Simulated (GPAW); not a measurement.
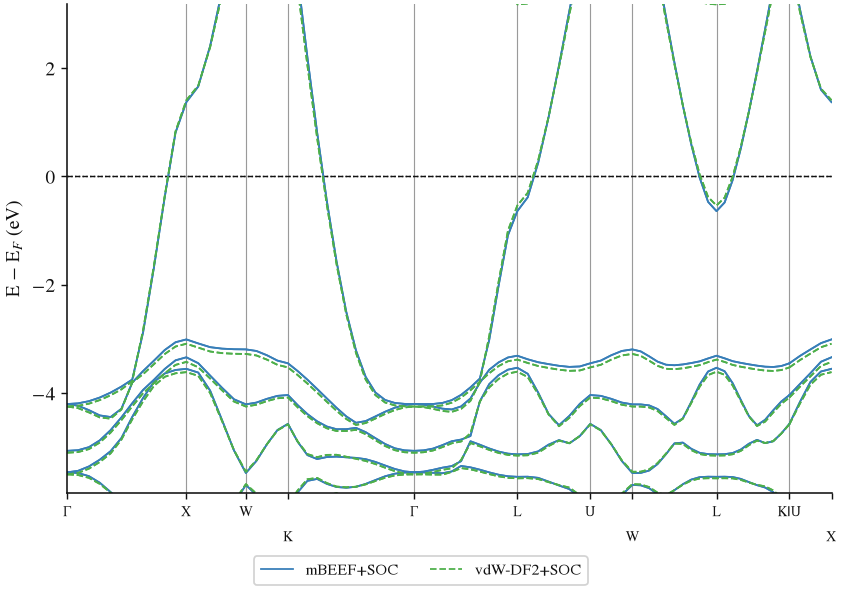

Band structures of fcc Ag, space group Fm-3m (No. 225), 1 atom in the primitive cell (cubic a = 4.085 Å), by two methods on the same cell. Each is counted from its own Fermi level.

How do the methods compare?

Answer. Both give a metal. Levels within 1 eV of the Fermi level in either run differ by 0.07 eV on average and by 0.10 eV at most (between K and Γ).

Settings. mBEEF+SOC: GPAW PAW data sets (gpaw-data 1.2.1), spin-orbit coupling, no magnetisation, 11×11×11 k mesh, 600 eV cutoff, Fermi-Dirac smearing of 0.05 eV (GPAW). vdW-DF2+SOC: GPAW PAW data sets (gpaw-data 1.2.1), spin-orbit coupling, no magnetisation, 11×11×11 k mesh, 600 eV cutoff, Fermi-Dirac smearing of 0.05 eV (GPAW 26.7.0).

Bands are joined in order of energy. Spin-orbit coupling was added after a scalar SCF, so levels and gaps hold it while energy, forces, pressure and moments don't. This program's spin-orbit splittings come out too wide for heavy elements. The PAW data sets were made with another functional. The k mesh is thin for a metal, so its Fermi level is uncertain.

Wall-clock times: vdW-DF2 band structure, 15 s on one thread of Intel Xeon 6975P-C (Granite Rapids); mBEEF band structure, 98 s on one thread of Arm Neoverse V1. Each time covers all that its run computed. The hosts were shared, so the times are rough.
